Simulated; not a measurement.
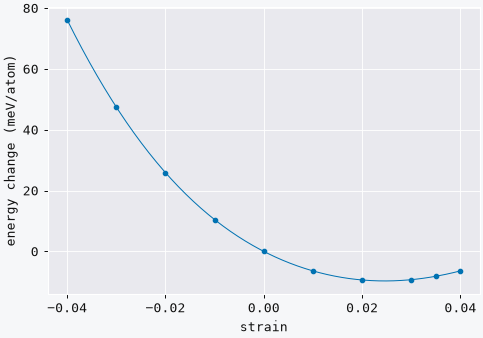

Plotted: energy change against strain.

Calculation: homogeneous strain of a crystal along one Voigt pattern with engineering shear, fractional coordinates fixed, by plane-wave density functional theory with PAW datasets, free energies less that of the undisturbed cell, pressure positive in compression; scalar-relativistic. Level: PBE, no spin polarisation.

**For which of these solids was it computed?**
A. Os, P6_3/mmc (No. 194), 14.0 Å³/atom, strain pattern [1, -1, 0, 0, 0, 0]
B. In, I4/mmm (No. 139), 26.2 Å³/atom, strain pattern [1, 0, 0, 0, 0, 0]
C. Cd, P6_3/mmc (No. 194), 21.6 Å³/atom, strain pattern [1, 1, 0, 0, 0, 0]

C, Cd: energy change from −9.39 meV/atom to 76.15 meV/atom. The others give: In, energy change from −5.19 meV/atom to 8.81 meV/atom; Os, energy change from 0 meV/atom to 191 meV/atom.

For Cd, limits of the calculation: reference crystal is not relaxed.

For In, limits of the calculation: reference crystal is not relaxed.

For Os, limits of the calculation: reference crystal is not relaxed.

Run times: 30 of the runs behind this (PBE single point) took 5.6 to 24 s of wall time each (median 15 s), on one thread of Arm Neoverse V1 or Arm Neoverse V2. The hosts were shared, so the times are rough. The program was a development build.
